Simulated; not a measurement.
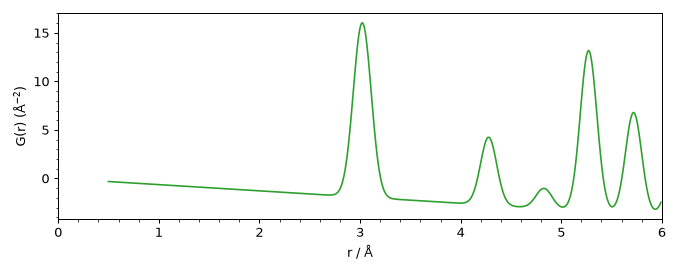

Simulated X-ray pair distribution function, G(r) = R(r)/r − 4πρ₀r, summed over the atomic distances of the structure with each pair weighted by the product of the atomic numbers (X-ray weights at Q = 0); every distance is a Gaussian of σ = 0.08 Å.

Candidate polymorphs:

A. 
```
Ga
1.0
     2.70836    0.00000    0.00000
     0.00000    8.26151    0.00000
     0.00000    0.00000    3.20176
Ga
4
Direct
  0.50000 0.63228 0.25000
  0.00000 0.86772 0.75000
  0.00000 0.13228 0.25000
  0.50000 0.36772 0.75000
```

B. 
```xyz
2
Lattice="3.0620 0.0000 0.0000 -1.5310 2.6518 0.0000 0.0000 0.0000 4.8319" Properties=species:S:1:pos:R:3 pbc="T T T"
Ga    0.0000    1.7679    1.2080
Ga    1.5310    0.8839    3.6240
```

Origins: A, the end point of a relaxation with DFT, PBEsol, plane waves (420 eV) with PAW, scalar-relativistic; B, coordinates from a relaxation with the program, DFT, revPBE, plane waves (420 eV) with PAW, scalar-relativistic; the starting structure was generated, so it need not be a known form of this composition.

Q: Which candidate gives this PDF?

A: Candidate B, Ga, P6_3/mmc (first clear peaks at 3.02 Å (Ga–Ga) and 4.28 Å (Ga–Ga)). A would give first clear peaks at 2.77 Å (Ga–Ga) and 3.20 Å (Ga–Ga).

Wall-clock times with 2 atoms in the input: revPBE relaxation, 10 s on 2 threads (processor not recorded); PBEsol relaxation, 66 s on 2 threads of Arm Neoverse V1. This isn't a like-for-like benchmark. Some hosts were shared, and the program was a development build.
